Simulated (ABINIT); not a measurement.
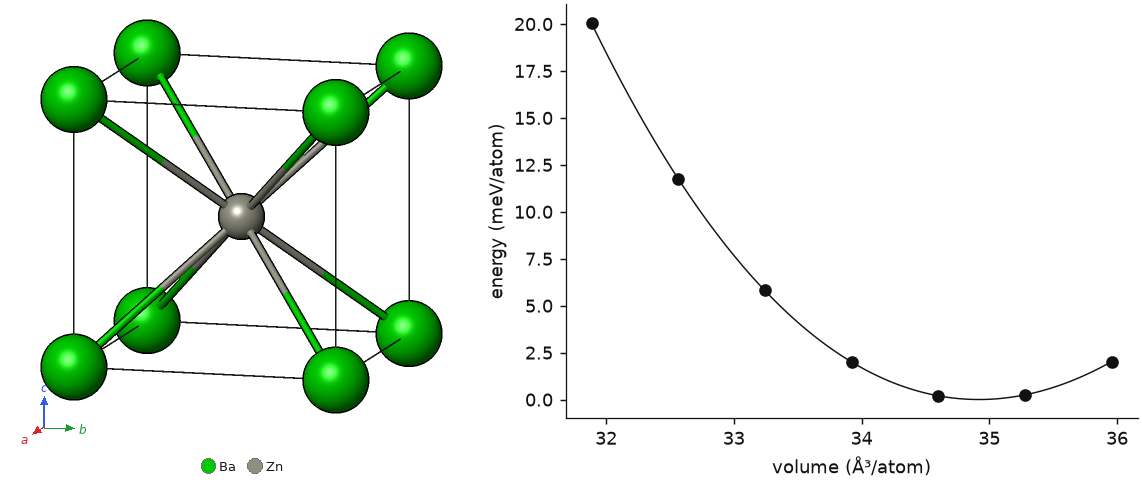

The picture above shows the energy against volume for BaZn, space group Pm-3m (No. 221). The conventional cell is drawn beside the plot.

Structure:
```cif
data_structure
_symmetry_space_group_name_H-M 'P 1'
_symmetry_Int_Tables_number 1
_cell_length_a 4.0785
_cell_length_b 4.0785
_cell_length_c 4.0785
_cell_angle_alpha 90.000
_cell_angle_beta 90.000
_cell_angle_gamma 90.000
_cell_volume 67.84
loop_
_atom_site_label
_atom_site_type_symbol
_atom_site_fract_x
_atom_site_fract_y
_atom_site_fract_z
_atom_site_occupancy
Ba1 Ba 0.00000 0.00000 0.00000 1
Zn1 Zn 0.50000 0.50000 0.50000 1
```

Method: plane-wave DFT, no spin polarisation; energies at scaled volumes of the given cell, shape and fractions fixed, counted from the fit's minimum, third-order Birch-Murnaghan fit (ABINIT 10.8.3). Level: PBE.

k mesh 7×7×7; occupations Fermi–Dirac; smearing width 0.05 eV; potentials JTH PAW PBE v2.0; wave cutoff 598.7 eV; program settings ecut fine grid 1197.3 eV.

This calculation gives: equilibrium volume 34.92 Å³/atom and bulk modulus 21.7 GPa.

Now Ba is replaced by Cu on all its sites, which gives ZnCu in the same structure. The second calculation uses wave cutoff 707.496 eV and k mesh 9×9×9. How do these quantities change?

The equilibrium volume falls from 34.92 to 13.04 Å³/atom (−63 %) and the bulk modulus rises from 21.7 to 116.1 GPa (+435 %).

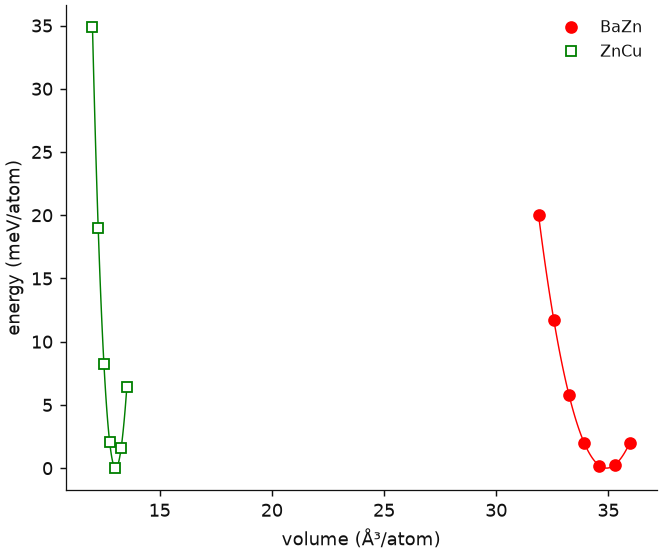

The two results together.

For BaZn, limits of the calculation: jth ba apart from other sets; pressures at fixed basis lie under the slope of the energies.

For ZnCu, limits of the calculation: pressures at fixed basis lie under the slope of the energies.

V0 and the bulk modulus come from third-order Birch–Murnaghan fits.

Cost: of two timed runs behind this (PBE equation of state; inputs of 2 atoms), the shorter took 3.1 min of wall time and the longer 5 min, on one thread of Arm Neoverse V1 or Intel Xeon Platinum 8259CL (Skylake/Cascade Lake). Launch command: `abinit run.abi > log 2>&1`. The hosts were shared with other jobs.
